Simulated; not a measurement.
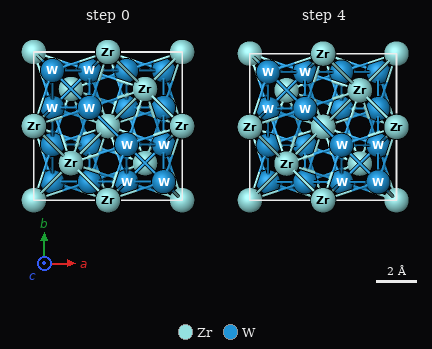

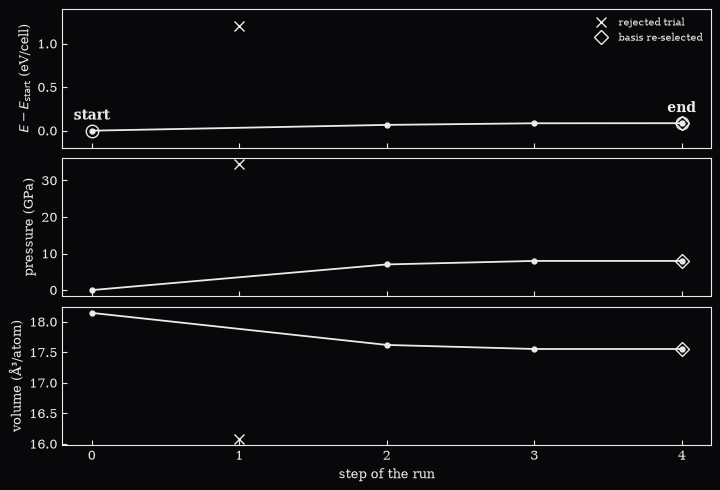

First and last geometry of a relaxation of solid ZrW₂ (set up in Fd-3m), with the history of the run. A ball-and-stick model of the conventional cell (4 times the calculation's cell), seen along the c axis. Lengths and directions refer to the drawn axes.

Case: relaxed at 8 GPa.

Theory: DFT PBEsol, scalar-relativistic, plane waves, PAW. Settings: plane-wave cutoff 420 eV; k-point mesh 8 × 8 × 8; occupations fermi dirac; smearing width 0.15 eV; target pressure 8 GPa; no spin polarisation; cell and atoms relaxed; force threshold 0.001 eV/Å; at most 60 steps.

> Read the history and describe the run.

It converged. No atom moves by more than 0.005 Å relative to the cell. The drawn cell changes as follows: a = b = c 7.580 → 7.497 Å (−1.1 %); the volume changes by −3.3 %. Among the contacts that change: Zr–Zr 3.282 → 3.246 Å, W–Zr 3.142 → 3.108 Å, W–W 2.680 → 2.650 Å. The space group stays Fd-3m (No. 227). After 2 accepted moves (4 points after the start) the energy has risen by 86.1 meV per cell of the calculation. With the target pressure of 8 GPa, the enthalpy E + pV changes by −91.2 meV per cell of the calculation. All forces vanish by symmetry, so only the cell relaxes. The pressure goes from 0.00 to 7.98 GPa. The line search rejected the trial step at point 1 of the run. The SCF was repeated once at an unchanged geometry on a basis and grid sized afresh for the cell, which shifted the energy by 0.9 meV per cell of the calculation at most. The run took of the order of 40 core-seconds on a shared host.

```tsv
step	E − E(0), meV/atom	pressure, GPa	volume, Å³/atom	note
0	0.00	0.00	18.146	
1	201.25	34.51	16.079	rejected
2	11.09	7.02	17.621	
3	14.19	7.98	17.554	
4	14.35	7.98	17.554	same geometry, new basis
```
